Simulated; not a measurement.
# Ti$_{6}$O: geometry relaxation (part 2 of 2)

Ti$_{6}$O (7 atoms in the cell); DFT PBE+U, scalar-relativistic, plane waves, PAW, Ueff = 4 eV on Ti d, no spin polarisation; cutoff 420 eV, 12×12×8 k-mesh, Fermi–Dirac smearing of 0.15 eV. The structure derives from an entry of the Crystallography Open Database. It belongs to a series of runs on one base structure; here: cell and atoms relaxed tightly for response.

Geometry of the input (Å; fractional positions):
```
5.1834  0.0000  0.0000
-2.5917  4.4889  0.0000
0.0000  0.0000  4.8095
Ti 0.3309  0.0000  0.2604
Ti -0.0000  0.3309  0.2604
Ti 0.6691  0.6691  0.2604
Ti 0.0000  0.6691  0.7396
Ti 0.6691  0.0000  0.7396
Ti 0.3309  0.3309  0.7396
O  0.0000  0.0000  0.0000
```

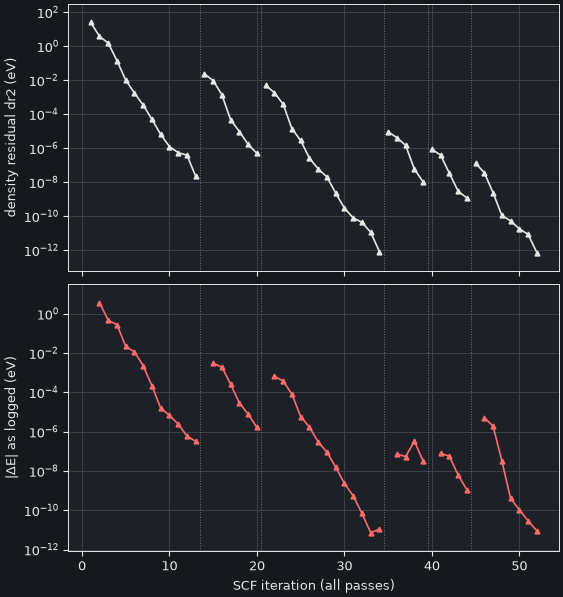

*Convergence of the self-consistent field: density residual dr2 and size of the energy change against the SCF iteration. The dotted lines part the SCF passes of the relaxation: geometry steps, rejected trials and re-solves on a re-selected basis.*

The 6 passes take 5 to 14 iterations each, 52 in all.

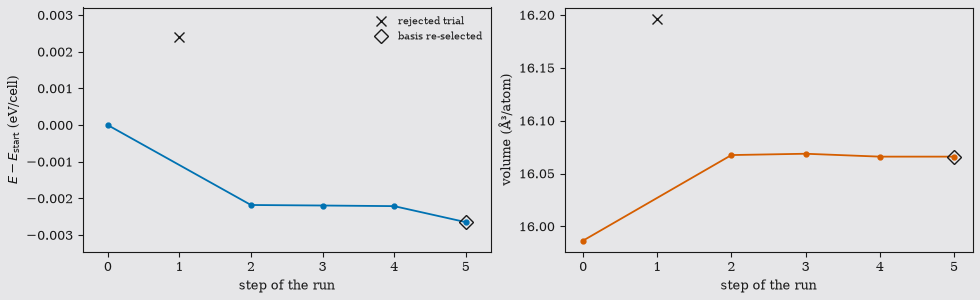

*Progress of the relaxation, step by step (the first geometry is step 0 here and step 1 in the log).*

The largest moves relative to the cell, 0.007 Å, are those of Ti1, Ti2, Ti3, Ti4, Ti5 and Ti6. O stays in place. The volume changes by +0.5 %, with a = b 5.183 → 5.187 Å (+0.1 %), c 4.810 → 4.826 Å (+0.3 %). Among the contacts that change: Ti1–Ti5 2.896 → 2.914 Å, Ti1–Ti4 2.873 → 2.890 Å. The space group stays P-31m (No. 162). Over 4 geometry steps the energy falls by 2.2 meV per cell of the calculation. The largest force component goes from 0.067 to 0.00049 eV/Å. The pressure goes from 0.57 to 0.00 GPa. The line search rejected the trial step at point 1 (counted from 0) and went back. A last SCF at the same geometry on a re-selected plane-wave basis shifts the energy by −0.4 meV per cell of the calculation. (Atoms are counted from 1 in the order of the input.)

```
basis re-selected at this cell: Δ(F+E_penalty+E_count) = -4.365e-4 eV, ΔP = +0.005 GPa vs the last step (what re-selecting the basis moved, of the pressure what is left beyond the Pulay correction that the steps carried, after the strain that the cell walked since its last selection, with what the two solves' SCF thresholds leave and, on support functions, any second-order correction that the steps lacked; it is no measure of the basis error at this ecutwfc). This SCF's stress stands 3.66e-3 GPa from its target on what of the cell is left free (relax.cell.stress_tol is 1.00e-2 GPa) and its largest allowed force component is 4.93e-4 eV/Å (relax.f_tol is 1.00e-3 eV/Å): within both
SCF converged after 8 iterations
Free energy (F): -15544.327000 eV
Harris-Foulkes:  -15544.327000 eV  (|F-HF|=0.00e0)
Internal energy: -15543.814443 eV  (E = F + TS)
E sigma→0 (E₀):  -15544.070722 eV
Entropy (-TS):   -0.512557 eV (-73.222 meV/atom)
Fermi energy:    13.531765 eV
--- Per-component energies (eV) ---
  E_band       = -978.141535
  E_kinetic    = 1799.962381
  E_local      = -5326.787552  (includes V_loc(G=0)·N_el)
  E_nonlocal   = 88.621350
  E_hartree    = 2161.621598
  E_xc         = -657.877891
  E_vxc        = -824.899539  (∫ρ·V_xc dr)
  E_hubbard    = 24.019961  (on-site DFT+U / exact-exchange correction)
  E_vhub       = 14.033387  (the Hubbard potential's part of the band-sum identity)
  E_paw        = -6438.338776  (= ΣΔE_a)
  E_vpaw       = -1052.317877  (= ΣTr[D̂ρ^β])
  E_aug_tail   = 0.003169  (compensation charges beyond the density's cutoff)
  E_ewald      = -7195.038682
  E_smearing   = -0.512557  (= −TS)
  E_closure    = -0.000000  (closes the sum)
  Σ components = -15544.327000   (vs F -15544.327000, Δ=0.00e0)
--- Forces (eV/Å), atoms counted from 1 ---
  atom   1  Ti    -0.00018038    -0.00000000    -0.00049262
  atom   2  Ti     0.00009019    -0.00015622    -0.00049262
  atom   3  Ti     0.00009019     0.00015622    -0.00049262
  atom   4  Ti    -0.00009019     0.00015622     0.00049262
  atom   5  Ti     0.00018038     0.00000000     0.00049262
  atom   6  Ti    -0.00009019    -0.00015622     0.00049262
  atom   7  O     -0.00000000     0.00000000     0.00000000
  max |Σ_I F_I| component: 4.61e-18 eV/Å
--- Stress (GPa, compression-positive) ---
        0.001060      -0.000000      -0.000000
       -0.000000       0.001060      -0.000000
       -0.000000      -0.000000       0.003664
  P = ⅓ Tr σ = 0.0019 GPa (0.019 kbar)
--- Band table (eV; the first three rows and the last of 131) ---
  k-point 0: bands = ["-44.3106", "-44.2033", "-44.1974", "-44.1974", "-44.1934", "-44.1934", "-20.8716", "-20.6424", "-20.5858", "-20.5793", "-20.5793", "-20.5537", "-20.5537", "-20.5215", "-20.4513", "-20.4513", "-20.4232", "-20.3932", "-20.3932", "-20.3036", "-20.3036", "-20.2350", "-20.2350", "-20.2096", "-7.1852", "6.3943", "6.5839", "6.5839", "7.6760", "11.5733", "12.0653", "12.0653", "12.2925", "12.4576", "12.4708", "12.4746", "12.4746", "13.1032", "13.9916", "13.9916", "14.0572", "14.2222", "14.2222", "14.5920", "14.5920", "14.9389", "15.3433", "15.3433", "15.4671"]
  k-point 1: bands = ["-44.3071", "-44.2075", "-44.1967", "-44.1967", "-44.1930", "-44.1930", "-20.8540", "-20.6316", "-20.6172", "-20.6172", "-20.5798", "-20.5481", "-20.5481", "-20.5307", "-20.4453", "-20.4453", "-20.4288", "-20.3695", "-20.3695", "-20.2994", "-20.2994", "-20.2369", "-20.2369", "-20.2298", "-7.1811", "6.3291", "6.5776", "6.5776", "7.8488", "11.4399", "12.1177", "12.1177", "12.3582", "12.4906", "12.4990", "12.5294", "12.5294", "13.0499", "13.9030", "13.9030", "14.0127", "14.1637", "14.1637", "14.5435", "14.5435", "14.9270", "15.3862", "15.3862", "15.4955"]
  k-point 2: bands = ["-44.2971", "-44.2193", "-44.1949", "-44.1949", "-44.1920", "-44.1920", "-20.8052", "-20.6642", "-20.6642", "-20.6000", "-20.5741", "-20.5741", "-20.5630", "-20.5578", "-20.4446", "-20.4148", "-20.4148", "-20.3354", "-20.3354", "-20.2868", "-20.2868", "-20.2857", "-20.2417", "-20.2417", "-7.1713", "6.2057", "6.5626", "6.5626", "8.2919", "11.0357", "12.2662", "12.2662", "12.4950", "12.5562", "12.5881", "12.6813", "12.6813", "12.9761", "13.6741", "13.6741", "13.9053", "14.0270", "14.0270", "14.4099", "14.4099", "14.9140", "15.3980", "15.3980", "15.6456"]
  k-point 130: bands = ["-44.2444", "-44.2368", "-44.2368", "-44.1909", "-44.1880", "-44.1880", "-20.8114", "-20.6253", "-20.6253", "-20.5929", "-20.5929", "-20.5867", "-20.5219", "-20.5219", "-20.5190", "-20.3974", "-20.3974", "-20.3819", "-20.3358", "-20.3358", "-20.2910", "-20.2725", "-20.2488", "-20.2488", "-7.1582", "6.3685", "6.3685", "6.5047", "10.1842", "10.1842", "10.7284", "11.9687", "11.9687", "12.1435", "12.4512", "12.4512", "12.5666", "13.2552", "13.2552", "14.0810", "14.0810", "14.2531", "14.5235", "14.5235", "14.5821", "15.2812", "15.2812", "15.2816", "15.7558"]
Occupation matrices written to [file]
--- Relaxed structure (5 steps of the walk, 4 accepted, 1 SCFs on fresh bases) ---
  F+E_penalty+E_count = -15544.32700025 eV   max|allowed force component| = 4.926e-4 eV/Å   (the final SCF, on the basis selected at the relaxed cell)
  cell:  # Å, volume = 112.4620 Å³
    - [5.18739571214561, 2.8890096601673022e-11, 4.01298121187913e-19]
    - [-2.5936978560978243, 4.492416466186121, -2.9377061369147764e-19]
    - [3.723540841422065e-19, -9.977197614210476e-20, 4.825878413566945]
  atoms:
    - { symbol: Ti, position: [0.3308191405142335, -4.80464531918462e-22, 0.25904634430729917] }
    - { symbol: Ti, position: [2.7739857705428116e-17, 0.33081914051423345, 0.25904634430729917] }
    - { symbol: Ti, position: [0.6691808594857666, 0.6691808594857666, 0.25904634430729917] }
    - { symbol: Ti, position: [5.546619308658965e-17, 0.6691808594857666, 0.7409536556927009] }
    - { symbol: Ti, position: [0.6691808594857666, -1.2447410304356184e-21, 0.7409536556927009] }
    - { symbol: Ti, position: [0.33081914051423345, 0.33081914051423345, 0.7409536556927009] }
    - { symbol: O, position: [-3.045924381057095e-21, -8.626020063035933e-22, 7.64849004259877e-20] }
```

Trajectory as extended XYZ (Å, eV, eV/Å), 6 frames, from step=1 to step=6
```
7
Lattice="5.1834 0.0000 0.0000 -2.5917 4.4889 0.0000 0.0000 0.0000 4.8095" Properties=species:S:1:pos:R:3:forces:R:3 step=1 energy=-15544.32435 pressure_GPa=0.57
Ti    1.7152    0.0000    1.2524   -0.0108   0.0000  -0.0669
Ti   -0.8576    1.4854    1.2524    0.0054  -0.0093  -0.0669
Ti    1.7341    3.0035    1.2524    0.0054   0.0093  -0.0669
Ti   -1.7341    3.0035    3.5571   -0.0054   0.0093   0.0669
Ti    3.4682    0.0000    3.5571    0.0108   0.0000   0.0669
Ti    0.8576    1.4854    3.5571   -0.0054  -0.0093   0.0669
O     0.0000    0.0000    0.0000    0.0000   0.0000   0.0000
7
Lattice="5.1962 0.0000 0.0000 -2.5981 4.5001 0.0000 0.0000 0.0000 4.8486" Properties=species:S:1:pos:R:3:forces:R:3 step=2 energy=-15544.32195 pressure_GPa=-0.87 accepted=F
Ti    1.7153    0.0000    1.2522    0.0478   0.0000   0.0409
Ti   -0.8577    1.4855    1.2522   -0.0239   0.0414   0.0409
Ti    1.7404    3.0145    1.2522   -0.0239  -0.0414   0.0409
Ti   -1.7404    3.0145    3.5964    0.0239  -0.0414  -0.0409
Ti    3.4809    0.0000    3.5964   -0.0478   0.0000  -0.0409
Ti    0.8577    1.4855    3.5964    0.0239   0.0414  -0.0409
O     0.0000    0.0000    0.0000    0.0000   0.0000   0.0000
7
Lattice="5.1865 0.0000 0.0000 -2.5932 4.4916 0.0000 0.0000 0.0000 4.8281" Properties=species:S:1:pos:R:3:forces:R:3 step=3 energy=-15544.32653 pressure_GPa=-0.02
Ti    1.7161    0.0000    1.2507   -0.0063   0.0000  -0.0007
Ti   -0.8581    1.4862    1.2507    0.0031  -0.0054  -0.0007
Ti    1.7352    3.0054    1.2507    0.0031   0.0054  -0.0007
Ti   -1.7352    3.0054    3.5774   -0.0031   0.0054   0.0007
Ti    3.4703    0.0000    3.5774    0.0063   0.0000   0.0007
Ti    0.8581    1.4862    3.5774   -0.0031  -0.0054   0.0007
O     0.0000    0.0000    0.0000    0.0000   0.0000   0.0000
7
Lattice="5.1878 0.0000 0.0000 -2.5939 4.4928 0.0000 0.0000 0.0000 4.8259" Properties=species:S:1:pos:R:3:forces:R:3 step=4 energy=-15544.32655 pressure_GPa=-0.02
Ti    1.7162    0.0000    1.2502    0.0003   0.0000  -0.0014
Ti   -0.8581    1.4862    1.2502   -0.0001   0.0003  -0.0014
Ti    1.7358    3.0065    1.2502   -0.0001  -0.0003  -0.0014
Ti   -1.7358    3.0065    3.5757    0.0001  -0.0003   0.0014
Ti    3.4717    0.0000    3.5757   -0.0003   0.0000   0.0014
Ti    0.8581    1.4862    3.5757    0.0001   0.0003   0.0014
O     0.0000    0.0000    0.0000    0.0000   0.0000   0.0000
7
Lattice="5.1874 0.0000 0.0000 -2.5937 4.4924 0.0000 0.0000 0.0000 4.8259" Properties=species:S:1:pos:R:3:forces:R:3 step=5 energy=-15544.32656 pressure_GPa=-0.00
Ti    1.7161    0.0000    1.2501   -0.0002   0.0000  -0.0005
Ti   -0.8580    1.4862    1.2501    0.0001  -0.0002  -0.0005
Ti    1.7357    3.0062    1.2501    0.0001   0.0002  -0.0005
Ti   -1.7357    3.0062    3.5758   -0.0001   0.0002   0.0005
Ti    3.4713    0.0000    3.5758    0.0002   0.0000   0.0005
Ti    0.8580    1.4862    3.5758   -0.0001  -0.0002   0.0005
O     0.0000    0.0000    0.0000    0.0000   0.0000   0.0000
7
Lattice="5.1874 0.0000 0.0000 -2.5937 4.4924 0.0000 0.0000 0.0000 4.8259" Properties=species:S:1:pos:R:3:forces:R:3 step=6 energy=-15544.32700 pressure_GPa=0.00
Ti    1.7161    0.0000    1.2501   -0.0002   0.0000  -0.0005
Ti   -0.8580    1.4862    1.2501    0.0001  -0.0002  -0.0005
Ti    1.7357    3.0062    1.2501    0.0001   0.0002  -0.0005
Ti   -1.7357    3.0062    3.5758   -0.0001   0.0002   0.0005
Ti    3.4713    0.0000    3.5758    0.0002   0.0000   0.0005
Ti    0.8580    1.4862    3.5758   -0.0001  -0.0002   0.0005
O     0.0000    0.0000    0.0000    0.0000   0.0000   0.0000
```

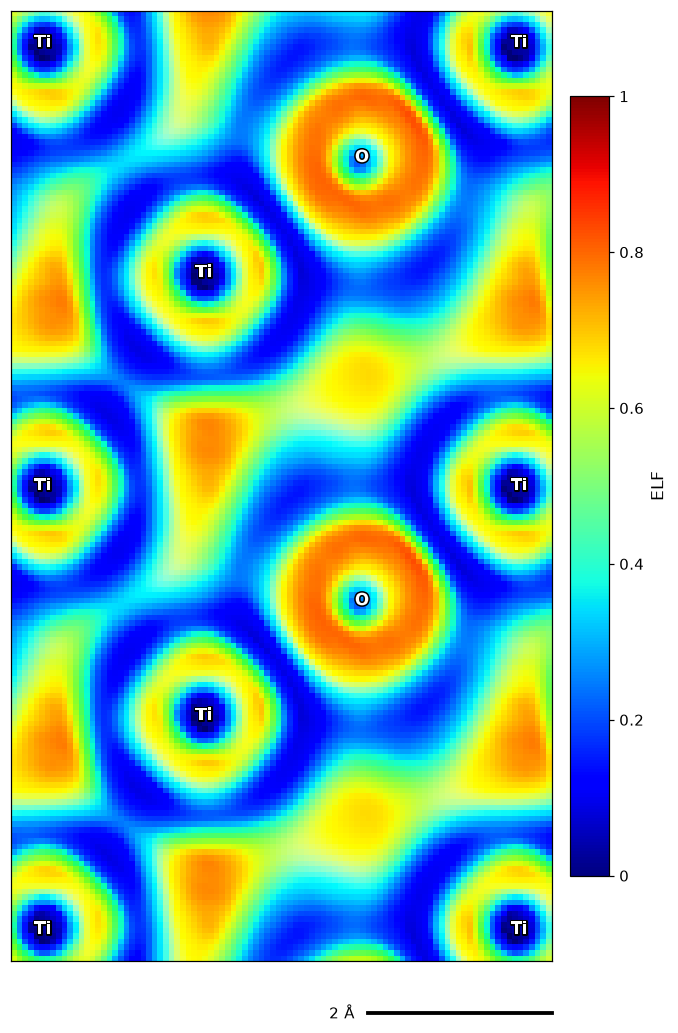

*Electron localisation function on the (010) plane of the conventional cell.*

Ti–O (2.12 Å): the ELF is about 0.10 at the midpoint (a polar contact without a shared pair, in a metal). Ti–Ti (2.91 Å): the ELF is about 0.20 at the midpoint; no shared electron pair. Ti–Ti (3.05 Å): the ELF is about 0.30 at the midpoint; no localised pair between them.  The strong features right at Ti lie inside the PAW spheres (semicore, d or f shells) and say nothing about bonding. The plotted fields are those of the smooth pseudo-waves, so they aren't physical inside the PAW spheres.

The PBE+U cell relaxation behind this (7 atoms in its input) took 84 s of wall time on 4 threads of Intel Xeon Platinum 8488C (Sapphire Rapids), with a peak memory of 1.4 GiB. The command was `dft run input.yaml --threads 4 --pin off --max-ram 12288MiB --backend cpu --events-out ev --progress --plain --runs-dir out`. The host was shared with other jobs. The program was a development build.
